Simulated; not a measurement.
System: ZnSe, space group F-43m (No. 216), 2 atoms in the cell.

```cif
data_structure
_symmetry_space_group_name_H-M 'P 1'
_symmetry_Int_Tables_number 1
_cell_length_a 3.9833
_cell_length_b 3.9833
_cell_length_c 3.9833
_cell_angle_alpha 60.000
_cell_angle_beta 60.000
_cell_angle_gamma 60.000
_cell_volume 44.69
loop_
_atom_site_label
_atom_site_type_symbol
_atom_site_fract_x
_atom_site_fract_y
_atom_site_fract_z
_atom_site_occupancy
Zn1 Zn 0.00000 0.00000 0.00000 1
Se1 Se 0.75000 0.75000 0.75000 1
```

Computed with an electronic-structure code: DFT PBEsol, scalar-relativistic, plane waves, PAW, no spin polarisation, 8×8×8 k mesh, 420 eV cutoff, Gaussian smearing of 0.01 eV.

What does the optical spectrum look like?

The smallest direct gap is 1.24 eV; Im ε reaches a twentieth of its peak at about 1.8 eV. The most prominent peaks of Im ε lie at 5.3 eV (25) and 6.9 eV (10). All three diagonal components agree, so the response is isotropic. It absorbs visible light at this level: direct transitions start below the visible range, in the infrared (semilocal gaps are too small, so the true onset lies higher).

Independent particles: no excitons or local fields.

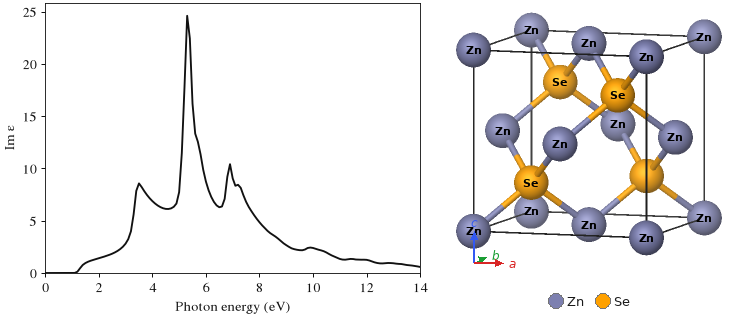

Imaginary part of the dielectric function from interband transitions, 14×14×14 mesh, 0.1 eV broadening. The structure is drawn too.

Timing: the PBEsol single point behind this (2 atoms in its input) took 30 s of wall time on one thread of Intel Xeon Platinum 8488C (Sapphire Rapids), with a peak memory of 0.87 GiB. The command was `dft run input.yaml --threads 1 --pin off --max-ram 3072MiB --backend cpu --events-out ev --progress --plain --runs-dir out`. The host was shared, so the time is rough. The program was a development build.
